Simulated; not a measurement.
```
CELL_PARAMETERS angstrom
5.60312 0.00000 0.00056
0.00000 5.60259 0.00000
2.80218 0.00000 5.81674
ATOMIC_POSITIONS crystal
Sr 0.00000 0.00000 0.00000
Sr 0.50000 0.50000 0.00000
Fe 0.00000 0.25000 0.50000
Fe 0.50000 0.75000 0.50000
Fe 0.50000 0.25000 0.50000
Fe 0.00000 0.75000 0.50000
As 0.64722 0.00000 0.70546
As 0.14722 0.50000 0.70546
As 0.35278 0.00000 0.29454
As 0.85278 0.50000 0.29454
```

Space group I4/mmm; computed without spin polarisation.

These are results of DFT PBE, scalar-relativistic, plane waves, PAW, not measurements.

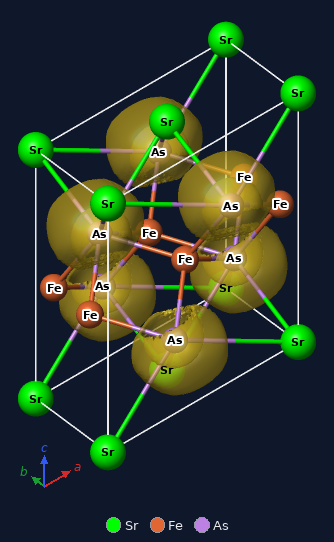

SrFe₂As₂. Isosurface of the electron localisation function at 0.6 (yellow), seen slightly off an axis. Core shells and regions of very low density are left out. Sticks mark near contacts.

Core electrons are frozen (PAW), and the valence fields are smoothed inside the atomic spheres.

**Where are the electrons localised?**

At this value the surface marks out four regions wrapped around As (the valence shell of each), counted in one cell of 10 atoms. Any copies at cell faces, edges or corners count once. Along the contacts the grid gives the following. Fe–As (2.31 Å): the ELF is about 0.45 at the midpoint. Sr–As (3.28 Å): the ELF is about 0.15 at the midpoint: no localised pair shows between them.

**Does the calculation give a band gap?**

It has no gap at the Fermi level in this calculation.

The PBE cell relaxation behind this (10 atoms in its input) needed 62 s of wall time on 8 threads of Intel Xeon 6975P-C (Granite Rapids), with a peak memory of 2.1 GiB. The command was `dft run input.yaml --threads 8 --pin off --max-ram 16384MiB --backend cpu --events-out ev --progress --plain --runs-dir out`. The host was shared, and the program was a development build.
